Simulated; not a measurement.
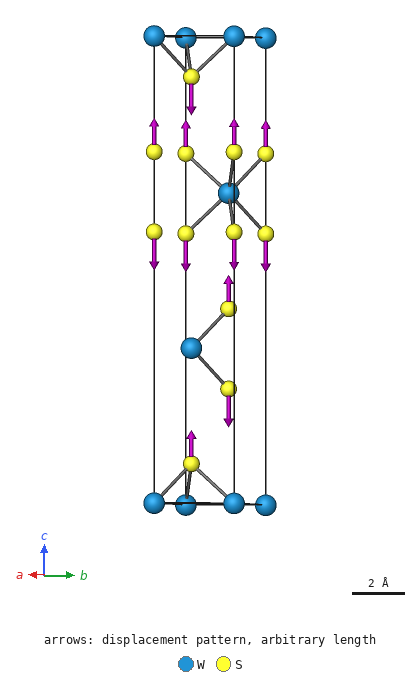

Phonons of a crystal of WS2, space group R3m (No. 160), at the zone centre. The optical levels lie at 301 (×2), 358 (×2), 423, 437 cm⁻¹. One mode is drawn. The purple arrows are the displacements of the atoms (eigenvector over the root of the mass), of arbitrary overall length and sign. Style: ball-and-stick. Shown: the conventional cell (3 times the calculation's cell), from a free direction. Lengths and directions refer to the drawn axes.

Method: DFT LDA, scalar-relativistic, plane waves, PAW. Settings: plane-wave cutoff 420 eV; k-point mesh 12 × 12 × 12; occupations fixed; no spin polarisation.

Frequencies are those without the non-analytic (LO–TO) term.

To which level does it belong?

The level at 423 cm⁻¹. This is the A₁ mode, optical level 3 of 4, counted from below, infrared- and Raman-active by symmetry. The W atoms hardly move; all motion is along c.

Cost: the LDA phonon run behind this needed 13 min of wall time on one thread of Arm Neoverse V2, with a peak memory of 1.7 GiB. The host was shared with other jobs. The program was a development build.
